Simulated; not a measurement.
System: TiAl, space group P-6m2 (No. 187).

The given structure:
```yaml
crystal:
  lattice:
    - [2.84782, 0.00000, 0.00000]
    - [-1.42391, 2.46629, 0.00000]
    - [0.00000, 0.00000, 4.61994]
  atoms:
    - { symbol: Ti, position: [0.00000, 0.00000, 0.00000] }
    - { symbol: Al, position: [0.33333, 0.66667, 0.50000] }
```

Computed with an electronic-structure code: deformation of a crystal at fixed volume, lengths along the axis scaled against those across it, fractional coordinates fixed, by plane-wave density functional theory with PAW datasets, free energies less that of the undisturbed cell, pressure positive in compression; scalar-relativistic. Level: PBEsol, no spin polarisation.

wave cutoff 420 eV; k mesh 24×24×14; occupations Gaussian; smearing width 0.15 eV; k shift (0, 0, 0) (mesh steps); start relaxed; path axial; axis direction (0, 0, 1) (Cartesian unit vector).

Describe the result: the energy change and pressure against relative axial ratio. The relative axial ratio takes the values 0.80, 0.85, 0.92, 0.96, 1.00, 1.05, 1.10, 1.20, 1.30.

The energy change is 201 meV/atom at relative axial ratio 0.80 and 410 meV/atom at 1.30; the lowest computed point is at relative axial ratio 1.00 (0 meV/atom). The pressure goes from 5.168 GPa at relative axial ratio 0.80 to 4.913 GPa at 1.30, not monotonically, with a low of −0.393 GPa at 1.05, and changes sign near 1.00 and 1.11.

```json
{"axial ratio relative to the start": "0.80", "energy change (meV/atom)": "201", "pressure (GPa)": "5.168"}
{"axial ratio relative to the start": "0.85", "energy change (meV/atom)": "111", "pressure (GPa)": "3.553"}
{"axial ratio relative to the start": "0.92", "energy change (meV/atom)": "30", "pressure (GPa)": "1.581"}
{"axial ratio relative to the start": "0.96", "energy change (meV/atom)": "7", "pressure (GPa)": "0.689"}
{"axial ratio relative to the start": "1.00", "energy change (meV/atom)": "0", "pressure (GPa)": "0.019"}
{"axial ratio relative to the start": "1.05", "energy change (meV/atom)": "13", "pressure (GPa)": "-0.393"}
{"axial ratio relative to the start": "1.10", "energy change (meV/atom)": "52", "pressure (GPa)": "-0.228"}
{"axial ratio relative to the start": "1.20", "energy change (meV/atom)": "199", "pressure (GPa)": "1.592"}
{"axial ratio relative to the start": "1.30", "energy change (meV/atom)": "410", "pressure (GPa)": "4.913"}
```

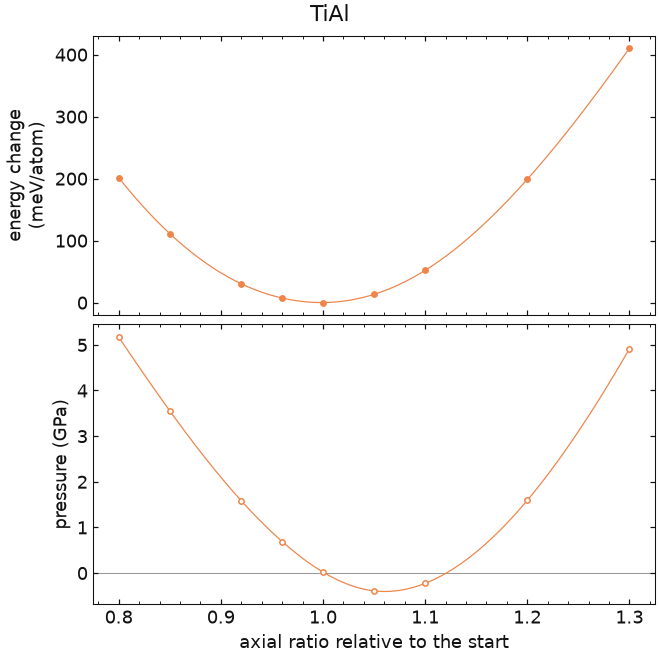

Limits of the calculation: the atomic fractions, and in a volume scan the shape, are frozen while scaling, which makes layered, chain and framework solids too stiff.

Timing: 9 of the runs behind this (PBEsol single point; inputs of 2 atoms) needed 12 to 19 s of wall time each (median 13 s), on one thread of Arm Neoverse V2. Launch command: `dft run input.yaml --threads 1 --pin off --max-ram 2560MiB --backend cpu --events-out ev --progress --plain --runs-dir out`. The hosts were shared, so the times are rough. The program was a development build.
